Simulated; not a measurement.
# TiO$_{2}$: field-gradient calculation

- system: TiO$_{2}$ (Pbcn, 12 atoms in the cell)
- method: DFT, PBE, plane waves, PAW, no spin polarisation

The structure derives from an entry of the Crystallography Open Database. Some settings of this run were made unusual or wrong on purpose.

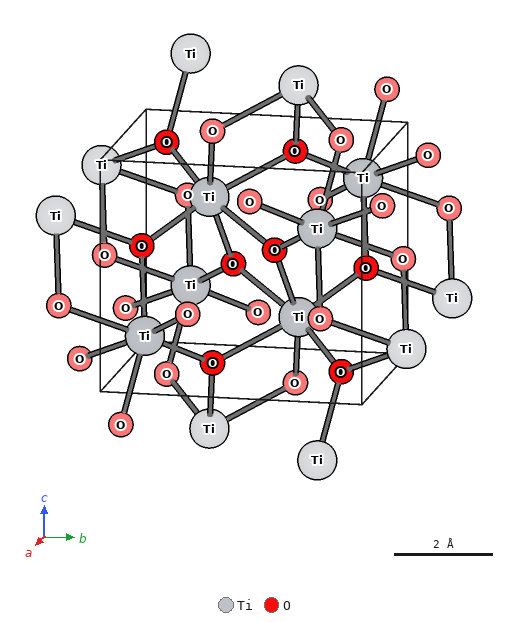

**Figure 1.** The input geometry (ball-and-stick view of the cell of the calculation, seen slightly off an axis; neighbours outside the cell are drawn fainter). Near neighbours in the crystal (not all of them lie inside the picture): Ti has 6 O at 1.87 to 2.06 Å; O has 3 Ti at 1.87 to 2.06 Å.

## Input file
```yaml
crystal:
  lattice:
    - [4.5318, 0.0, 0.0]
    - [0.0, 5.5019, 0.0]
    - [0.0, 0.0, 4.9063]
  atoms:
    - { symbol: Ti, position: [0.0, 0.1704, 0.25] }
    - { symbol: Ti, position: [0.5, 0.3296, 0.75] }
    - { symbol: Ti, position: [0.0, 0.8296, 0.75] }
    - { symbol: Ti, position: [0.5, 0.6704, 0.25] }
    - { symbol: O, position: [0.2716, 0.3814, 0.4142] }
    - { symbol: O, position: [0.2284, 0.1186, 0.9142] }
    - { symbol: O, position: [0.7716, 0.1186, 0.5858] }
    - { symbol: O, position: [0.7284, 0.3814, 0.0858] }
    - { symbol: O, position: [0.7284, 0.6186, 0.5858] }
    - { symbol: O, position: [0.7716, 0.8814, 0.0858] }
    - { symbol: O, position: [0.2284, 0.8814, 0.4142] }
    - { symbol: O, position: [0.2716, 0.6186, 0.9142] }
kpoints:
  mp_grid: { grid: [5, 4, 4] }
scf:
  occupations: { method: fixed }
  max_iter: 100
hamiltonian:
  xc: pbe
  pseudopotentials: { kind: paw }
output:
  forces: true
  stress: true
  populations: true
  efg:
    quadrupole_moments_barn: { Ti: 0.247, O: -0.02558 }
    contact_densities: true
```

Machine: 1 thread of an Arm (aarch64) CPU, shared host.

Command:
```bash
dft run input.yaml --threads 1 --pin off --max-ram 2560MiB --backend cpu --events-out ev --progress --plain --runs-dir out
```

## What the program printed
```
Engine: dft, aarch64-unknown-linux-gnu
Pseudopotentials: kind: paw
Pseudopotential: Ti, paw, valence charge 12, recommended cutoff 420 eV (normal), Ti.paw
Pseudopotential: O, paw, valence charge 6, recommended cutoff 420 eV (normal), O.paw
Functional definition: PBE
  parameter kappa = 0.804
  parameter beta = 0.06672455060314922
  exchange = pbe_x(kappa = kappa, mu = beta*pi^2/3)
  correlation = pbe_c(beta = beta)
Crystal: 12 atoms, lattice volume = 122.331 Å³
Basis set: ecut = 420 eV, 2409 PW (Γ), exchange–correlation on 64×80×72 points (8 copies of the dense FFT grid, shifted against one another)
Bands: 60, of which v1, the nominal top of the filled ones, is band 48 counted from 1 (47 counted from 0)
Symmetry: 8 space group operations
Space group: Pbcn (ITA 60), of the structure as read, at distance tolerance 5.0e-5 Å
k-points: 27 of 80
Non-local potential: Ti, projectors of the file, l = 0: 3, l = 1: 2, l = 2: 3, l = 3: 1
Non-local potential: O, projectors of the file, l = 0: 2, l = 1: 2, l = 2: 1
PAW form: soft (Blöchl's): semilocal exchange-correlation on the pseudo side does not see the compensation charge
PAW one-centre angular grid: Ti, 590 points (default); XC on 64 Gauss nodes
PAW one-centre angular grid: O, 110 points (default); XC on 64 Gauss nodes
Initial density: superposition of atomic densities (neutral atoms: chi_scale 0, normalization atom), corrected by the library's trained network
Initial wavefunctions: pseudopotential atomic-orbital guess
Functional: x = pbe(κ = 0.804, μ = 0.2195149727645171), c = pbe(β = 0.06672455060314922)
SCF iter   1: F=—  HF=-14554.585054 eV  |F-HF|=—  |Δ(HF+E_count)|=         —  Δρ=3.70e-3  dr2=5.50e-3  ethr=1.77e-3  ⟨swp⟩=3.1  Hψ=5376  notcnv=0  defer=172
preconditioner: auto → Resta (q_TF=auto, 2.620 Å⁻¹)  ε∞=8.9  [insulator: Δε(μ)=2.552 eV  Ē_g=9.545 eV  n_scr=34 (ndim 8)  ℏωp=26.9 eV  f_vac=0.015  ε∞_Penn≈8.9]
SCF iter   2: F=—  HF=-14554.586254 eV  |F-HF|=—  |Δ(HF+E_count)|=   1.20e-3  Δρ=1.96e-3  dr2=1.59e-3  ethr=5.73e-6  ⟨swp⟩=2.4  Hψ=2646  notcnv=0  defer=268
SCF iter   3: F=—  HF=-14554.586923 eV  |F-HF|=—  |Δ(HF+E_count)|=   6.69e-4  Δρ=1.00e-3  dr2=5.42e-4  ethr=1.66e-6  ⟨swp⟩=2.0  Hψ=2164  notcnv=0  defer=268
SCF iter   4: F=—  HF=-14554.587148 eV  |F-HF|=—  |Δ(HF+E_count)|=   2.25e-4  Δρ=1.32e-4  dr2=1.00e-5  ethr=5.65e-7  ⟨swp⟩=2.0  Hψ=2104  notcnv=0  defer=160
SCF iter   5: F=—  HF=-14554.586955 eV  |F-HF|=—  |Δ(HF+E_count)|=   1.93e-4  Δρ=3.24e-5  dr2=8.11e-7  ethr=1.04e-8  ⟨swp⟩=2.0  Hψ=2324  notcnv=0  defer=160
SCF iter   6: F=-14554.586956 eV  HF=-14554.586956 eV  |F-HF|=4.63e-8  |Δ(HF+E_count)|=   6.34e-7  Δρ=7.20e-6  dr2=6.62e-8  ethr=1.04e-10  ⟨swp⟩=10.4  Hψ=7198  notcnv=0
SCF 1 converged in 6 iterations: F = -14554.586956 eV  dr2 = 6.62e-8
  greatest PAW one-centre occupation: 0.999 electrons in one spin orbital (limit 2), on the Ti atom at site 3 (counted from 0), in its partial waves of l = 0
SCF converged after 6 iterations
Free energy (F): -14554.586956 eV
Harris-Foulkes:  -14554.586956 eV  (|F-HF|=4.63e-8)
Internal energy: -14554.586956 eV  (E = F + TS)
E sigma→0 (E₀):  -14554.586956 eV
Fermi energy:    9.100734 eV
--- Per-component energies (eV) ---
  E_band       = -746.053493
  E_kinetic    = 2496.181547
  E_local      = -5971.065574  (includes V_loc(G=0)·N_el)
  E_nonlocal   = 393.857175
  E_hartree    = 2268.125596
  E_xc         = -986.060918
  E_vxc        = -1248.915838  (∫ρ·V_xc dr)
  E_paw        = -5444.607121  (= ΣΔE_a)
  E_vpaw       = -952.373088  (= ΣTr[D̂ρ^β])
  E_aug_tail   = 0.020176  (compensation charges beyond the density's cutoff)
  E_ewald      = -7311.037836
  E_smearing   = -0.000000  (= −TS)
  E_closure    = 0.000000  (closes the sum)
  Σ components = -14554.586956   (vs F -14554.586956, Δ=0.00e0)
--- Forces (eV/Å), atoms counted from 1 ---
  atom   1  Ti     0.00000000     0.13160939     0.00000000
  atom   2  Ti     0.00000000    -0.13160939     0.00000000
  atom   3  Ti     0.00000000    -0.13160939     0.00000000
  atom   4  Ti     0.00000000     0.13160939    -0.00000000
  atom   5  O     -0.00185132    -0.05006299     0.19570289
  atom   6  O      0.00185132     0.05006299     0.19570289
  atom   7  O     -0.00185132     0.05006299    -0.19570289
  atom   8  O      0.00185132    -0.05006299    -0.19570289
  atom   9  O      0.00185132     0.05006299    -0.19570289
  atom  10  O     -0.00185132    -0.05006299    -0.19570289
  atom  11  O      0.00185132    -0.05006299     0.19570289
  atom  12  O     -0.00185132     0.05006299     0.19570289
  max |Σ_I F_I| component: 2.78e-17 eV/Å
--- Stress (GPa, compression-positive) ---
        5.660074       0.000000       0.000000
        0.000000       6.415964       0.000000
        0.000000       0.000000       5.037052
  P = ⅓ Tr σ = 5.7044 GPa (57.044 kbar)
--- PAW observables at the nuclei: V_zz in 10²¹ V/m², potentials from the cell's mean, atoms counted from 1 ---
  atom   1  Ti V_zz =    -2.138914   η = 0.7083   by run symmetry: allowed   C_q = -12.7745 MHz
            electrostatic potential = -2527.524361 V   contact ρ = 56792.259059 e/Å³
  atom   2  Ti V_zz =    -2.138914   η = 0.7083   by run symmetry: allowed   C_q = -12.7745 MHz
            electrostatic potential = -2527.524361 V   contact ρ = 56792.259059 e/Å³
  atom   3  Ti V_zz =    -2.138914   η = 0.7083   by run symmetry: allowed   C_q = -12.7745 MHz
            electrostatic potential = -2527.524361 V   contact ρ = 56792.259059 e/Å³
  atom   4  Ti V_zz =    -2.138914   η = 0.7083   by run symmetry: allowed   C_q = -12.7745 MHz
            electrostatic potential = -2527.524361 V   contact ρ = 56792.259059 e/Å³
  atom   5  O  V_zz =    -2.769520   η = 0.5196   by run symmetry: allowed   C_q = +1.7130 MHz
            electrostatic potential = -625.135041 V   contact ρ = 2157.520430 e/Å³
  atom   6  O  V_zz =    -2.769520   η = 0.5196   by run symmetry: allowed   C_q = +1.7130 MHz
            electrostatic potential = -625.135041 V   contact ρ = 2157.520430 e/Å³
  atom   7  O  V_zz =    -2.769520   η = 0.5196   by run symmetry: allowed   C_q = +1.7130 MHz
            electrostatic potential = -625.135041 V   contact ρ = 2157.520430 e/Å³
  atom   8  O  V_zz =    -2.769520   η = 0.5196   by run symmetry: allowed   C_q = +1.7130 MHz
            electrostatic potential = -625.135041 V   contact ρ = 2157.520430 e/Å³
  atom   9  O  V_zz =    -2.769520   η = 0.5196   by run symmetry: allowed   C_q = +1.7130 MHz
            electrostatic potential = -625.135041 V   contact ρ = 2157.520430 e/Å³
  atom  10  O  V_zz =    -2.769520   η = 0.5196   by run symmetry: allowed   C_q = +1.7130 MHz
            electrostatic potential = -625.135041 V   contact ρ = 2157.520430 e/Å³
  atom  11  O  V_zz =    -2.769520   η = 0.5196   by run symmetry: allowed   C_q = +1.7130 MHz
            electrostatic potential = -625.135041 V   contact ρ = 2157.520430 e/Å³
  atom  12  O  V_zz =    -2.769520   η = 0.5196   by run symmetry: allowed   C_q = +1.7130 MHz
            electrostatic potential = -625.135041 V   contact ρ = 2157.520430 e/Å³
--- Band table (eV; the first three rows and the last of 27) ---
  k-point 0: bands = ["-47.2845", "-47.2620", "-47.2517", "-47.2468", "-23.7468", "-23.6651", "-23.6265", "-23.5831", "-23.5659", "-23.5410", "-23.5332", "-23.4952", "-23.4556", "-23.4491", "-23.4282", "-23.4280", "-8.7740", "-7.5797", "-7.3679", "-7.2011", "-7.1812", "-7.1527", "-6.9242", "-6.8278", "4.0406", "4.1948", "4.6060", "4.6765", "5.0953", "5.1031", "5.3383", "5.6983", "5.7874", "5.9632", "6.5278", "6.5635", "6.7883", "6.8673", "6.9226", "7.1897", "7.5216", "7.6068", "8.1704", "8.5444", "8.5529", "8.6966", "9.0821", "9.1007", "11.7607", "11.7778", "11.8943", "11.9354", "11.9380", "12.3780", "12.6574", "12.6660", "12.9701", "13.2220", "13.4818", "13.8056"]
  k-point 1: bands = ["-47.2789", "-47.2605", "-47.2532", "-47.2523", "-23.7080", "-23.6936", "-23.6593", "-23.6039", "-23.5381", "-23.5068", "-23.5036", "-23.4795", "-23.4744", "-23.4622", "-23.4576", "-23.4350", "-8.5603", "-7.6228", "-7.4461", "-7.3716", "-7.0686", "-7.0412", "-7.0181", "-6.9019", "4.2496", "4.3964", "4.6286", "4.6489", "4.7248", "5.1048", "5.4161", "5.5151", "5.9215", "6.0237", "6.3538", "6.6610", "6.8130", "7.0188", "7.1771", "7.2017", "7.4617", "7.8223", "7.9793", "8.0704", "8.3078", "8.7788", "8.8898", "8.9842", "11.8199", "11.8653", "11.9447", "11.9652", "12.2247", "12.3946", "12.5827", "12.8303", "13.0774", "13.3476", "13.3649", "13.8287"]
  k-point 2: bands = ["-47.2656", "-47.2656", "-47.2568", "-47.2568", "-23.7050", "-23.7050", "-23.6177", "-23.6177", "-23.5326", "-23.5326", "-23.4847", "-23.4847", "-23.4744", "-23.4744", "-23.4489", "-23.4489", "-8.0394", "-8.0394", "-7.4711", "-7.4711", "-7.0607", "-7.0607", "-6.9543", "-6.9543", "4.1802", "4.1802", "4.7955", "4.7955", "5.1177", "5.1177", "5.5955", "5.5955", "5.9266", "5.9266", "6.4746", "6.4746", "6.6625", "6.6625", "7.0439", "7.0439", "7.6412", "7.6412", "8.0267", "8.0267", "8.6333", "8.6333", "8.8089", "8.8089", "11.6698", "11.6698", "12.1280", "12.1280", "12.6224", "12.6224", "12.8281", "12.8281", "13.0268", "13.0268", "13.6226", "13.6226"]
  k-point 26: bands = ["-47.2612", "-47.2612", "-47.2612", "-47.2612", "-23.6919", "-23.6919", "-23.6902", "-23.6902", "-23.4866", "-23.4866", "-23.4839", "-23.4839", "-23.4592", "-23.4592", "-23.4547", "-23.4547", "-7.7094", "-7.7094", "-7.6687", "-7.6687", "-7.1139", "-7.1139", "-7.0638", "-7.0638", "4.5096", "4.5096", "4.6473", "4.6473", "5.1558", "5.1558", "5.2257", "5.2257", "6.2455", "6.2455", "6.3607", "6.3607", "7.2252", "7.2252", "7.2443", "7.2443", "7.7242", "7.7242", "7.8545", "7.8545", "8.1084", "8.1084", "8.5052", "8.5052", "11.9290", "11.9290", "12.2126", "12.2126", "12.5701", "12.5701", "12.6135", "12.6135", "12.9797", "12.9797", "13.1371", "13.1371"]
--- Löwdin populations: 12 sites ---
  site symbol       q [e]
     0     Ti     10.6419
     1     Ti     10.6419
     2     Ti     10.6419
     3     Ti     10.6419
     4      O      6.6400
     5      O      6.6400
     6      O      6.6400
     7      O      6.6400
     8      O      6.6400
     9      O      6.6400
    10      O      6.6400
    11      O      6.6400
  spilling = 0.003251 (of n_electrons = 96.000000)
```

## File populations.tsv
```
# site	symbol	l	j	q
# orbitals = lowdin
# n_electrons = 96.000000
# spilling = 0.003251
0	Ti	0_3S	-	1.928981
0	Ti	0_4S	-	0.443661
0	Ti	1_3P	-	5.985840
0	Ti	2_3D	-	2.283434
1	Ti	0_3S	-	1.928981
1	Ti	0_4S	-	0.443661
1	Ti	1_3P	-	5.985840
1	Ti	2_3D	-	2.283434
2	Ti	0_3S	-	1.928981
2	Ti	0_4S	-	0.443661
2	Ti	1_3P	-	5.985840
2	Ti	2_3D	-	2.283434
3	Ti	0_3S	-	1.928981
3	Ti	0_4S	-	0.443661
3	Ti	1_3P	-	5.985840
3	Ti	2_3D	-	2.283434
4	O	0_2S	-	1.755555
4	O	1_2P	-	4.884471
5	O	0_2S	-	1.755555
5	O	1_2P	-	4.884471
6	O	0_2S	-	1.755555
6	O	1_2P	-	4.884471
7	O	0_2S	-	1.755555
7	O	1_2P	-	4.884471
8	O	0_2S	-	1.755555
8	O	1_2P	-	4.884471
9	O	0_2S	-	1.755555
9	O	1_2P	-	4.884471
10	O	0_2S	-	1.755555
10	O	1_2P	-	4.884471
11	O	0_2S	-	1.755555
11	O	1_2P	-	4.884471
```

## What the run reported

```tsv
quantity	value
outcome	converged
space group (tolerance 0.01 Å)	Pbcn (60)
electrons treated	96
free energy	−14554.5870 eV
Fermi energy	9.101 eV
gap on the k-point mesh	2.57 eV
pressure	5.70 GPa
field gradient V_zz (10²¹ V/m²)	Ti −2.14, Ti −2.14, Ti −2.14, Ti −2.14, O −2.77, O −2.77, O −2.77, O −2.77 (the first 8 of 12 sites)
largest force (length of the vector)	0.202 eV/Å
wall time	14 s
peak memory	0.48 GiB
```

The input was spoiled on purpose: fixed occupations whatever the gap (`scf.occupations`). It hardly changed the energy here: the run converged to that of the sound run within 1 meV per atom.
